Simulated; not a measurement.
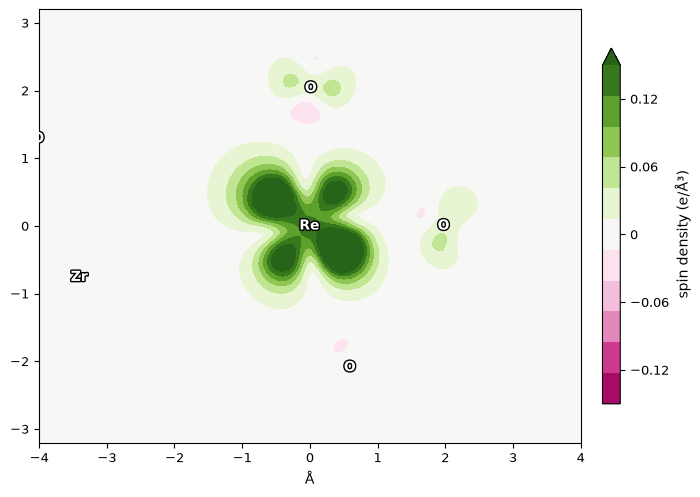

The picture shows: Re on a zirconium site in ZrO2 (48-site supercell, relaxed). Spin density (up less down): a map on a plane through the defect site (centre) and two of its neighbours; periodic copies of the defect may show near the edges.

Host space group Pca2_1; k mesh 2×2×2, Gaussian smearing of 0.05 eV; spin-polarised. Periodic copies of the defect are only 8.9 Å apart, so its states may overlap. The defect started at one place with small seeded moments; other sites and spin states weren't tried.

Theory: DFT PBE, scalar-relativistic, plane waves, PAW.

Core electrons are frozen (PAW), so the fields are smoothed inside the atomic spheres.

**How large is the moment, and where does it sit?**

The supercell carries 1.0 μB.
- The unpaired spin is localised: over 95 % of it stands above the even share that like atoms far from the site hold, and about 95 % lies on the eight atoms within 2.3 Å of the site, out of 48. The largest shares are on the Re atom at the site (70 %) and one O atom 2.0 Å from the site (under 10 %).
- Shares are sums over atomic cells sized by the Bader volumes, so neighbours' cells catch the tails of the central atom's orbitals, and their own moments can be near zero or opposite.

Timing: 3 timed runs behind this (inputs of 48 atoms) took 12 s to 7.4 min of wall time each, on 4 threads of Arm Neoverse V2. Launch command: `dft run input.yaml --threads 4 --pin off --max-ram 10240MiB --backend cpu --events-out ev --progress --plain --runs-dir out`. The hosts were shared, and the program was a development build.
